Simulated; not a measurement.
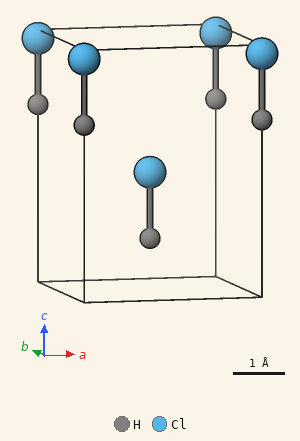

Phonons of crystalline HCl, at the zone centre. Style: ball-and-stick. Shown: the conventional cell (2 times the calculation's cell), slightly off an axis. Lengths and directions refer to the drawn axes.

Level of theory: DFT LDA, scalar-relativistic, plane waves, PAW. (plane-wave cutoff 420 eV; k-point mesh 10 × 10 × 10; occupations fixed; no spin polarisation)

Frequencies are those without the non-analytic (LO–TO) term.

List the optical modes.

The calculation's cell holds 2 atoms, so there are 3 optical modes, in 2 levels. The optical modes span E + A₁. No level is unstable.

```csv
level,symmetry,frequency (cm⁻¹),activity
1,E,162,infrared- and Raman-active
2,A₁,2693,infrared- and Raman-active
```

The modes drawn as arrows (one member of each degenerate set):

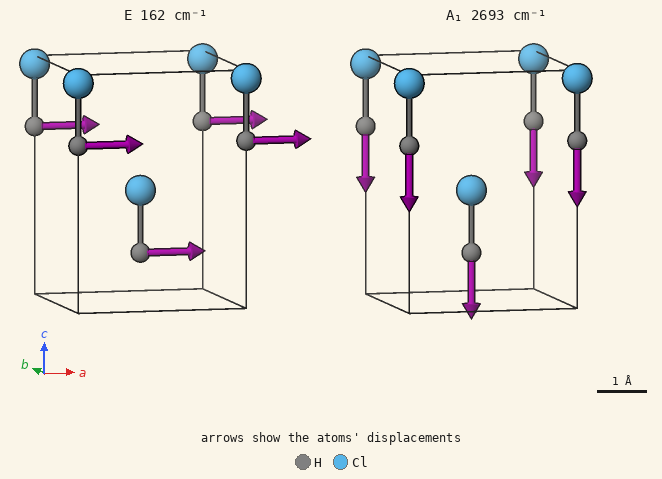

Time and hardware: the LDA phonon run behind this took 48 s (wall time) on one thread (processor not recorded). The program was a development build.
